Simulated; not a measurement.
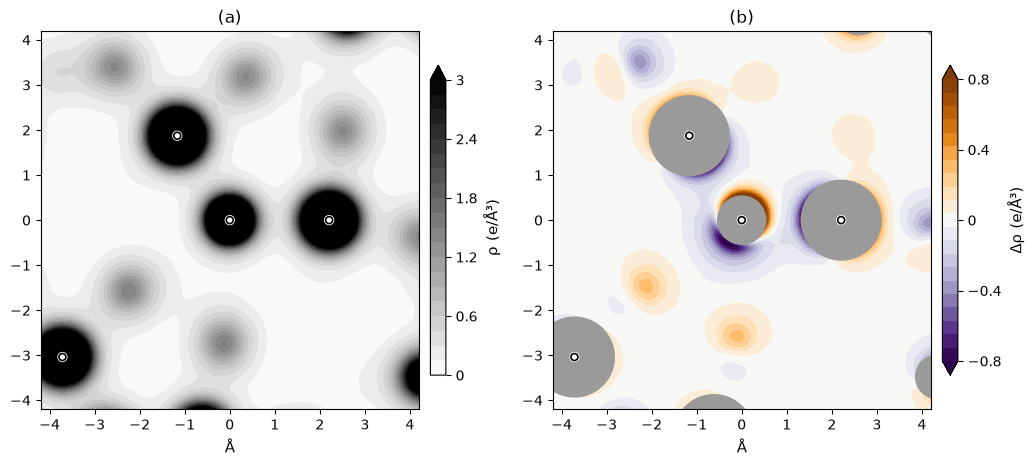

A point defect in In2O3, in a 40-site supercell (relaxed): (a) valence pseudo-density and (b) its difference from the perfect crystal, on a plane through the defect site (centre) and two of its neighbours; periodic copies of the defect may show near the edges. Circles mark nuclei; grey discs cover the cores in (b).

Host space group R-3c; k mesh 3×3×3, Gaussian smearing of 0.05 eV; spin-polarised. Periodic copies of the defect are only 8.0 Å apart, so its states may overlap. The defect started at one place with small seeded moments; other sites and spin states weren't tried.

Computed with an electronic-structure code, DFT PBE, scalar-relativistic, plane waves, PAW.

Q: Which defect is it: interstitial H, an oxygen vacancy or F on an oxygen site?

A: F on an oxygen site: the site holds an atom whose density differs from that of its host twins. Counted by group (filled d shells left out), the cell holds 1 valence electron more than the perfect one, and no moment. The electron count is odd, yet no moment remains: both spins share partly filled bands (by smearing, or filled at some k-points only), which isn't shown to be the ground state.

Run times: 6.4 min (neutral defect) and 11 s (perfect supercell), on 4 threads of Arm Neoverse V1 (shared host).
